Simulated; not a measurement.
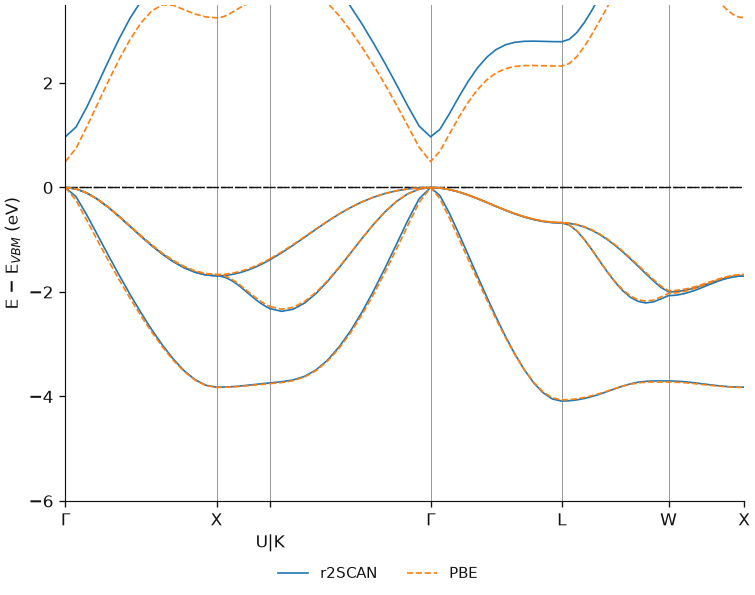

Band structures of CdSe, space group F-43m (No. 216), 2 atoms in the cell, by two methods on the same cell. Each is counted from its own valence-band top.

What changes from one method to the other?

r2SCAN gives a gap of 0.97 eV along the path and PBE gives a gap of 0.49 eV along the path. Over the top 3 filled bands the two differ by 0.02 eV on average.

Settings. r2SCAN: DFT r2SCAN, scalar-relativistic, plane waves, PAW, no spin polarisation, 10×10×10 k mesh, 500 eV cutoff, Gaussian smearing of 0.02 eV. PBE: DFT PBE, scalar-relativistic, plane waves, PAW, no spin polarisation, 10×10×10 k mesh, 420 eV cutoff, Gaussian smearing of 0.02 eV.

Wall times with 2 atoms in the input: PBE single point, 32 s; r2SCAN single point, 52 s. They ran on one thread of Arm Neoverse V2. This isn't a like-for-like benchmark. The hosts were shared with other jobs. The program was a development build.
